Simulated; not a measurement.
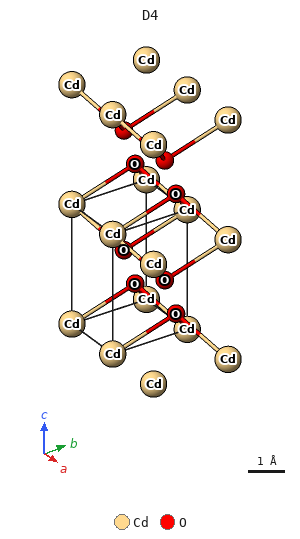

Solid CdO2 (set up in P-3m1), relaxed (cell and atoms) with several dispersion corrections. The picture shows the result with D4. A ball-and-stick model of the cell of the calculation, repeated 2 × 1 × 2 with one cell outlined, seen slightly off an axis.

Computed with an electronic-structure code: PBEsol, built-in PAW. Settings: plane-wave cutoff 420 eV; k-point mesh 9 × 9 × 7; occupations fermi-dirac; smearing width 0.05 eV; no spin polarisation; cell and atoms relaxed; force threshold 0.01 eV/Å.

```
dispersion correction  volume (Å³/atom)  a (Å)  c (Å)
                   D4            11.460  3.342  3.555
               D3(BJ)                 ?      ?      ?
           D3(BJ)-ATM            11.447  3.340  3.555
                 none            11.681  3.354  3.598
```

> One row is withheld. What does the calculation give there?

With D3(BJ) the volume is the smallest of the series, below D3(BJ)-ATM (11.447). The calculation gives 11.394 Å³/atom (a = 3.337 Å, c = 3.544 Å). In order of volume: D3(BJ) < D3(BJ)-ATM < D4 < none; the spread is 2.5 %.

Whether another phase lies lower wasn't checked.

Run times: 4 timed runs behind this (inputs of 3 atoms) took 32 to 37 s of wall time each, on 2 threads of Intel Xeon at 2.5 GHz (Skylake/Cascade Lake). For example: PBEsol cell relaxation, 32 s; PBEsol+D3(BJ) cell relaxation, 34 s; PBEsol+D4 cell relaxation, 34 s. This isn't a like-for-like benchmark. The hosts were shared with other jobs. The program was a development build.
